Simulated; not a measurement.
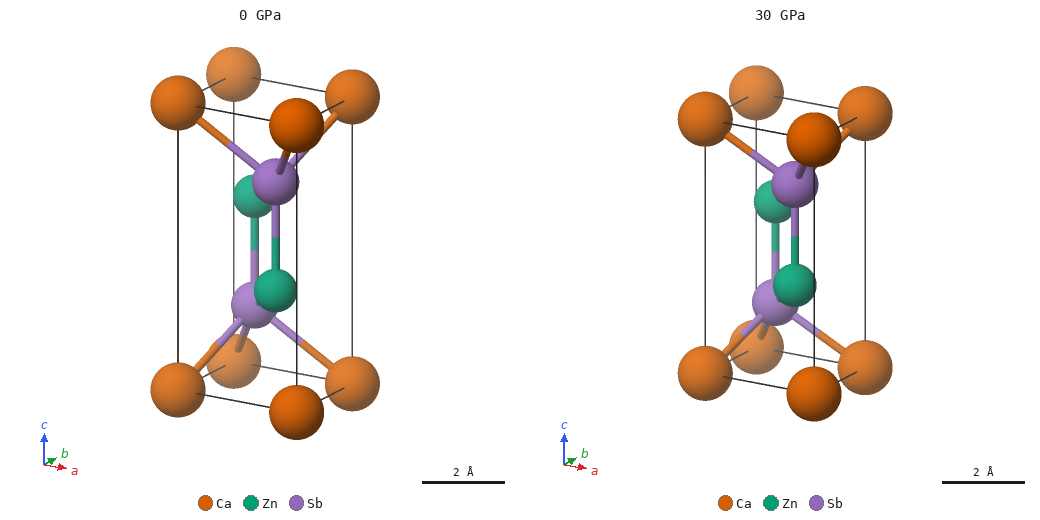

CaZn₂Sb₂, CaAl₂Si₂ type, space group P-3m1 (No. 164), relaxed (cell and atoms) under a series of hydrostatic pressures; the conventional cell is drawn at the lowest and the highest, to one scale (sticks follow a distance rule). The start was a structure as deposited in the Crystallography Open Database.

Alike in all runs: unnamed code; functional LDA; potentials built-in PAW; cutoff 420 eV; k mesh 5 × 5 × 3 on the run's cell of 5 atoms; occupations fermi-dirac, width 0.05 eV; no spin polarisation; no spin-orbit coupling.

| pressure (GPa) | volume (Å³/atom) | a (Å) | c (Å) |
| --- | --- | --- | --- |
| 0.0 | 23.830 | 4.383 | 7.163 |
| 2.0 | ? | ? | ? |
| 5.0 | 21.994 | 4.278 | 6.938 |
| 10.0 | 20.728 | 4.203 | 6.776 |
| 20.0 | 18.974 | 4.097 | 6.527 |
| 30.0 | 17.748 | 4.018 | 6.346 |

Q: What equation of state do the given rows imply, and what volume does it predict for the missing row?

A: The fit gives V0 = 23.82 Å³/atom, B0 = 53 GPa and B0′ = 4.4, which puts the volume at 2.0 GPa at 23.00 Å³/atom. The run gave volume 23.012 Å³/atom; a 4.339 Å; c 7.057 Å.

Q: Which axis yields most up to 30 GPa?

A: The c axis: a −8.3 %, c −11.4 %, against −25.5 % in volume.

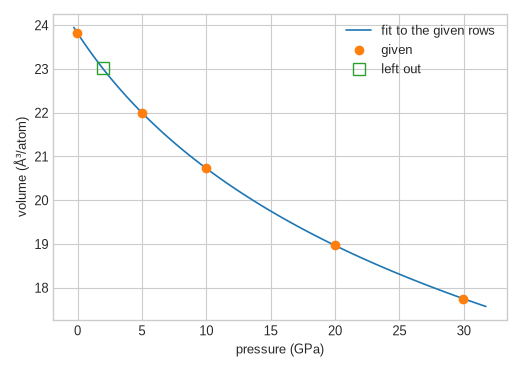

Volume against pressure, with the fit. The structure was kept in its own symmetry, so a change to another phase within this range wouldn't be seen.

Caveat: the plane-wave basis is chosen anew once the cell has moved, so the energies of steps on either side of that aren't comparable.

Timing: 6 timed runs behind this (LDA cell relaxation; inputs of 5 atoms) took 12 to 20 s of wall time each (median 17 s), on 2 threads of Arm Neoverse V2. Launch command: `dft run input.yaml --threads 2 --pin off --max-ram 5632MiB --backend cpu --events-out ev --progress --plain --runs-dir out`. The hosts were shared, so the times are rough. The program was a development build.
